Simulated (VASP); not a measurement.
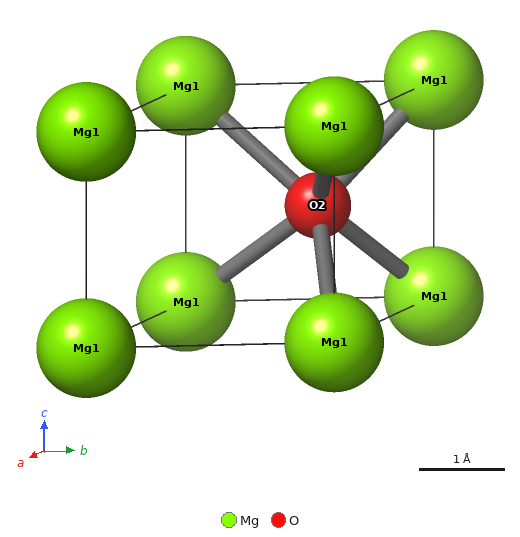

The input geometry of run 1 (ball-and-stick view of the cell of the calculation, seen slightly off an axis; atoms are numbered from 1 in the order of the input).

# Two runs on MgO

System: MgO (2 atoms in the cell).
Method of run 1: Kohn-Sham DFT of a periodic cell, PBE, VASP PAW PBE potentials, recommended, no spin polarisation (VASP 6.6.1).

The structure derives from a Materials Project entry. 

## INCAR, run 1
```
SYSTEM = MgO
PREC     = Accurate       ! precision mode
ENCUT    = 520            ! plane-wave cutoff, eV
EDIFF    = 1E-6           ! SCF threshold, eV
ISMEAR   = 0              ! smearing method
SIGMA    = 0.02           ! smearing width, eV
LREAL    = .False.        ! projectors in reciprocal space
LASPH    = .True.         ! aspherical terms in the spheres
NELM     = 100            ! most SCF steps
ALGO     = Fast           ! electronic algorithm
ISIF     = 2              ! what is computed and relaxed
LWAVE    = .False.        ! write WAVECAR
LCHARG   = .False.        ! write CHGCAR
GGA      = PE             ! functional
NBANDS   = 11             ! bands
```

## KPOINTS, run 1
```
Automatic mesh
0
Gamma
  12 12 10
  0 0 0
```

## POSCAR, run 1
```
MgO
1.0
    2.9362874711      0.0000000000      0.0000000000
   -1.4681437355      2.5428995428      0.0000000000
    0.0000000000      0.0000000000      2.5977085888
Mg O
1 1
Direct
    0.0000000000      0.0000000000      0.0000000000
    0.3333333300      0.6666666700      0.5000000000
```

Command:
```bash
cat potpaw_PBE.64/Mg/POTCAR potpaw_PBE.64/O/POTCAR > POTCAR
mpirun -np 1 vasp_std > vasp.out
```

Hardware: 1 thread of Intel Xeon (Sapphire Rapids), 256 GiB of memory available, shared host.

## OSZICAR and lines of OUTCAR (run 1)
```
N       E                     dE             d eps       ncg     rms          rms(c)
DAV:   1     0.134970329563E+02    0.13497E+02   -0.46560E+03  2908   0.648E+02
DAV:   2    -0.124149381718E+02   -0.25912E+02   -0.25289E+02  2898   0.134E+02
DAV:   3    -0.129698071353E+02   -0.55487E+00   -0.55453E+00  3010   0.169E+01
DAV:   4    -0.129712641092E+02   -0.14570E-02   -0.14570E-02  2779   0.975E-01
DAV:   5    -0.129712693070E+02   -0.51978E-05   -0.51978E-05  2957   0.569E-02    0.743E+00
RMM:   6    -0.112437738530E+02    0.17275E+01   -0.23311E+00  2508   0.105E+01    0.221E+00
RMM:   7    -0.112161397280E+02    0.27634E-01   -0.41030E-02  2672   0.155E+00    0.146E+00
RMM:   8    -0.112036905802E+02    0.12449E-01   -0.45782E-02  2570   0.225E+00    0.461E-01
RMM:   9    -0.112001993611E+02    0.34912E-02   -0.20974E-03  2815   0.378E-01    0.262E-01
RMM:  10    -0.111993436453E+02    0.85572E-03   -0.23744E-03  2905   0.339E-01    0.212E-02
RMM:  11    -0.111994520478E+02   -0.10840E-03   -0.24132E-04  2853   0.123E-01    0.573E-02
RMM:  12    -0.111994012821E+02    0.50766E-04   -0.43121E-05  2800   0.473E-02    0.202E-02
RMM:  13    -0.111993962634E+02    0.50187E-05   -0.30585E-05  2757   0.413E-02    0.848E-03
RMM:  14    -0.111993946039E+02    0.16595E-05   -0.10076E-06  2086   0.749E-03    0.483E-03
RMM:  15    -0.111993942668E+02    0.33709E-06   -0.88244E-07  1701   0.668E-03
   1 F= -.11199394E+02 E0= -.11199394E+02  d E =-.620362E-40
[... from OUTCAR:]
  free energy    TOTEN  =       -11.19939427 eV
  energy without entropy =      -11.19939427  energy(sigma->0) =      -11.19939427
 E-fermi :   3.9651     XC(G=0): -10.8728     alpha+bet :-12.6761
  free  energy   TOTEN  =       -11.1993942668 eV
  energy  without entropy=      -11.1993942668  energy(sigma->0) =      -11.19939427
```

The input of run 2 differs as follows (lines with − go, lines with + come):
```diff
+EDIFF    = 1E-7           ! SCF threshold, eV
+LCHARG   = .True.         ! write CHGCAR
+LELF     = .True.         ! ELF
+LVHAR    = .True.       
+NELM     = 60             ! most SCF steps
-EDIFF    = 1E-6           ! SCF threshold, eV
-NELM     = 100            ! most SCF steps
-LCHARG   = .False.        ! write CHGCAR
-Automatic mesh
+k-points
-    2.9362874711      0.0000000000      0.0000000000
-   -1.4681437355      2.5428995428      0.0000000000
-    0.0000000000      0.0000000000      2.5977085888
+    2.9380209034      0.0000000000      0.0000000000
+   -1.4690104517      2.5444007392      0.0000000000
+    0.0000000000      0.0000000000      2.6796800000
-    0.3333333300      0.6666666700      0.5000000000
+    0.3363569387      0.6814953090      0.4922192202
```

Predict how the results change.

With the same functional and potentials, run 2 lies 13.8 meV per atom lower (other lines of the input change too). The gap on the mesh goes from 3.04 to 3.00 eV. The pressure goes from 4.95 to −0.53 GPa. The largest force goes from 0.000 to 0.152 eV/Å. The volume per atom goes from 9.70 to 10.02 Å³. The SCF takes 16 iterations against 15. The irreducible k-points go from 114 to 724. The plane waves at Γ go from 549.0 to 562.0. On the same kind of shared host run 2 took about 4.2 times as long.

## OSZICAR and lines of OUTCAR (run 2)
```
N       E                     dE             d eps       ncg     rms          rms(c)
DAV:   1     0.143368869309E+02    0.14337E+02   -0.45384E+03 18208   0.640E+02
DAV:   2    -0.123736733092E+02   -0.26711E+02   -0.26027E+02 18477   0.134E+02
DAV:   3    -0.129831019333E+02   -0.60943E+00   -0.60899E+00 19038   0.179E+01
DAV:   4    -0.129846499736E+02   -0.15480E-02   -0.15480E-02 17399   0.103E+00
DAV:   5    -0.129846555086E+02   -0.55349E-05   -0.55349E-05 18880   0.601E-02    0.738E+00
RMM:   6    -0.112760541233E+02    0.17086E+01   -0.23531E+00 15928   0.104E+01    0.226E+00
RMM:   7    -0.112451331544E+02    0.30921E-01   -0.40350E-02 16928   0.152E+00    0.147E+00
RMM:   8    -0.112316104554E+02    0.13523E-01   -0.50092E-02 16175   0.233E+00    0.479E-01
RMM:   9    -0.112280895922E+02    0.35209E-02   -0.20274E-03 18036   0.379E-01    0.290E-01
RMM:  10    -0.112269756729E+02    0.11139E-02   -0.26805E-03 18671   0.357E-01    0.275E-02
RMM:  11    -0.112271020539E+02   -0.12638E-03   -0.34839E-04 18222   0.148E-01    0.660E-02
RMM:  12    -0.112270367423E+02    0.65312E-04   -0.48203E-05 17993   0.498E-02    0.277E-02
RMM:  13    -0.112270263249E+02    0.10417E-04   -0.43207E-05 17489   0.487E-02    0.701E-03
RMM:  14    -0.112270253740E+02    0.95091E-06   -0.11622E-06 18780   0.844E-03    0.377E-03
RMM:  15    -0.112270251665E+02    0.20748E-06   -0.61613E-07 18299   0.552E-03    0.560E-04
RMM:  16    -0.112270251642E+02    0.23308E-08   -0.18856E-08 11193   0.940E-04
   1 F= -.11227025E+02 E0= -.11227025E+02  d E =-.160026E-22
[... from OUTCAR:]
  free energy    TOTEN  =       -11.22702516 eV
  energy without entropy =      -11.22702516  energy(sigma->0) =      -11.22702516
 E-fermi :   3.4311     XC(G=0): -10.7331     alpha+bet :-12.2738
  free  energy   TOTEN  =       -11.2270251642 eV
  energy  without entropy=      -11.2270251642  energy(sigma->0) =      -11.22702516
```

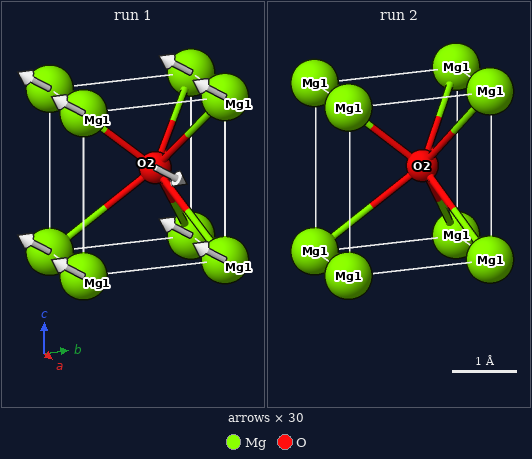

The two input geometries at one scale (ball-and-stick view of the cell of the calculation, seen slightly off an axis). The white arrows on the first give the shifts of the atoms relative to the cell, magnified 30 times. The largest moves relative to the cell, 0.022 Å, are those of Mg1 and O2. Largest moves by element: Mg 0.022 Å, O 0.022 Å. Cell: a = b 2.936 → 2.938 Å (+0.1 %), c 2.598 → 2.680 Å (+3.2 %). Volume +3.3 %. Among the contacts that change: Mg1–O2 2.136 → 2.204 Å.

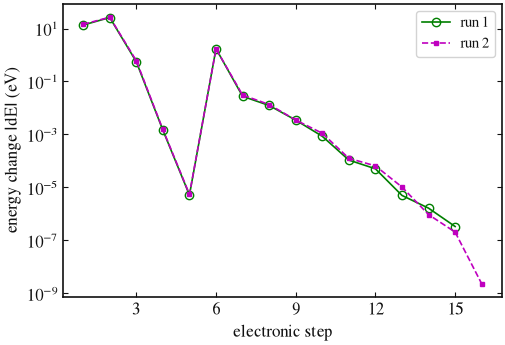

Convergence of the two runs: energy change |dE| against the electronic step. Run 1 takes 15 steps in all, and run 2 takes 16.

## The two runs side by side

| quantity | run 1 | run 2 |
| --- | --- | --- |
| outcome | converged | converged |
| free energy per atom (eV) | −5.5997 | −5.6135 |
| gap on the mesh (eV) | 3.04 | 3.00 |
| pressure (GPa) | 4.95 | −0.53 |
| volume per atom (Å³) | 9.70 | 10.02 |
| largest force (eV/Å) | 0.000 | 0.152 |
| SCF iterations | 15 | 16 |
| irreducible k-points | 114 | 724 |
| plane waves at Γ | 549 | 562 |

Timing: of two timed runs behind this (PBE single point; inputs of 2 atoms), the shorter took 23 s of wall time and the longer 97 s, on one MPI rank of Intel Xeon Platinum 8488C (Sapphire Rapids). The machines were shared, so the times are rough.
